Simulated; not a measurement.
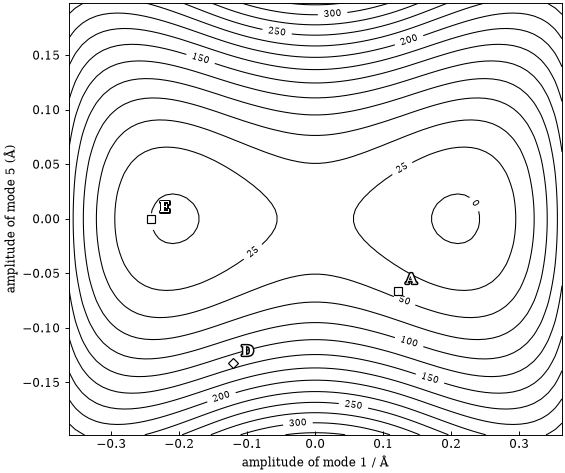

Ni (Im-3m, No. 229; 2 atoms in the cell). The energy is mapped over two normal modes frozen in (zone-centre modes of the 2-atom cell of this scan, which folds in the wave vector (0, 0, 1/2) of the primitive cell). Coordinates scanned: (1) amplitude of mode 1 (83i cm⁻¹), largest displacement; (2) amplitude of mode 5 (188 cm⁻¹), largest displacement. Nothing is relaxed (the cell and all other modes fixed). The scan uses a 7 × 7 grid; 16 points were computed and 33 follow by symmetry. Points are written as (first, second). Energies: meV per cell, counted from the lowest grid point. The electronic state followed may not be the lowest one. Level of theory: DFT PBE, scalar-relativistic, plane waves, PAW. Settings: cutoff 520 eV, k-mesh 20×20×12 in the order of the run's cell vectors, gaussian smearing 0.15 eV, spin-polarised.

Drawn: contour lines labelled in meV, lettered points. Between grid points the surface is interpolated.

> Is A the lowest point of the computed grid?

No. A lies 43 meV above the lowest grid point, which is at (−0.242 Å, 0.000 Å).

> Rank the lettered points by energy, lowest first.

E (0 meV), A (43 meV), D (140 meV).

PAW datasets: the set soft_1.

Run time: the run behind this (2 atoms in its input) took 21 min (wall time) on 2 threads of Arm Neoverse V1. The command was `dft run input.yaml --threads 2 --pin off --max-ram 4096MiB --backend cpu --events-out ev --progress --plain --runs-dir out`. The host was shared, and the program was a development build.
